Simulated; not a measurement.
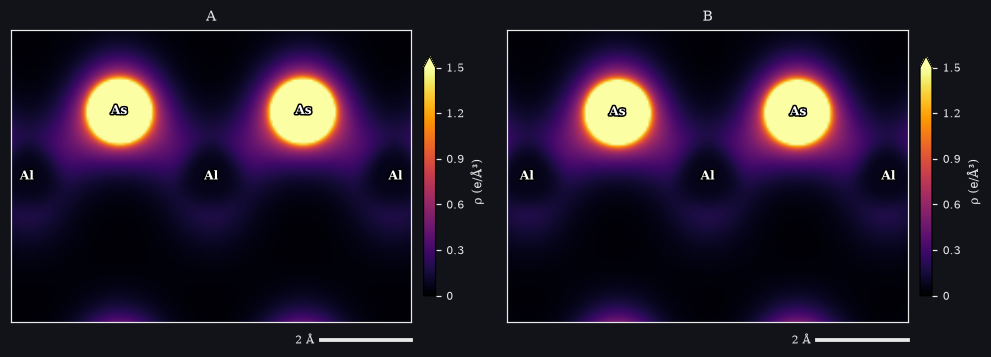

AlAs. The valence pseudo-density of two cells that differ in size, on the (011̄) plane of each (indices in the axes of the calculation cell), at one length scale and on one colour scale; one has 22.7 and the other 24.0 Å³ an atom.

Theory: DFT, PBE, plane-wave PAW, default files, scalar-relativistic, frozen cores.

Core electrons are frozen (PAW), and the valence fields are smoothed inside the atomic spheres.

The larger cell:

```
Al As
1.0
     0.00000    2.88591    2.88591
     2.88591    0.00000    2.88591
     2.88591    2.88591    0.00000
Al As
1 1
Direct
  0.00000 0.00000 0.00000
  0.25000 0.25000 0.25000
```

The smaller cell: a = 4.003 Å, b = 4.003 Å, c = 4.003 Å, α = 60.00°, β = 60.00°, γ = 60.00°.

Which panel shows the smaller cell, and what does the compression change?

Answer. Panel B is the smaller cell, by 6 % in volume. From the larger cell to the smaller, the shortest Al–As contact goes from 2.50 to 2.45 Å, and the density at its midpoint from 0.45 to 0.48 e/Å³; the pressure goes from −1.4 to 2.6 GPa; the Kohn–Sham gap goes from 1.6 eV to 1.5 eV.

Time and hardware: of two timed runs behind this (inputs of 2 atoms), the shorter took 18 s of wall time and the longer 28 s, on one thread of Intel Xeon at 2.5 GHz (Skylake/Cascade Lake). The hosts were shared, and the program was a development build.
